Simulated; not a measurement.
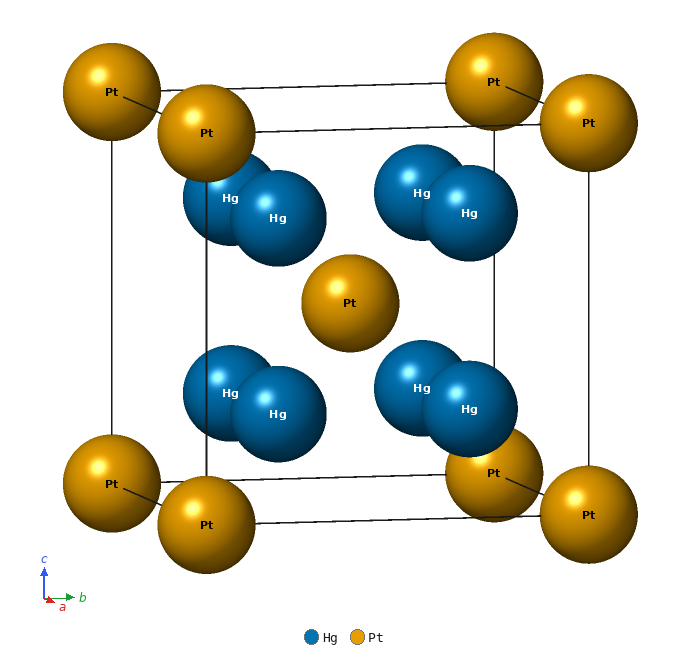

View slightly off an axis, drawn as a spheres-only model. The box is the conventional unit cell; atoms on or close to its faces, edges and corners are drawn wherever they repeat.

Question: Determine the stoichiometry.

Answer: Hg4Pt. The cell holds 8 Hg, 2 Pt, counting shared atoms by their share.

Question: Give the crystal system and centring.

Answer: Body-centred cubic.

Question: Name the space group.

Answer: Im-3m (No. 229), with Hg on 8c and Pt on 2a.

The model was built from a structure as deposited in the Crystallography Open Database. It was relaxed with DFT r2SCAN, scalar-relativistic, plane waves, PAW under a constraint or pressure on the cell, so some stress remains.

At this level of theory the run's own cell isn't at rest (compressed, at 10 GPa), so its distances can differ from those at equilibrium, the more so the softer the solid.

Cost: the run behind this (5 atoms in its input) took 98 s (wall time) on one thread of Arm Neoverse V1, with a peak memory of 0.76 GiB. The host was shared, so the time is rough. The program was a development build.
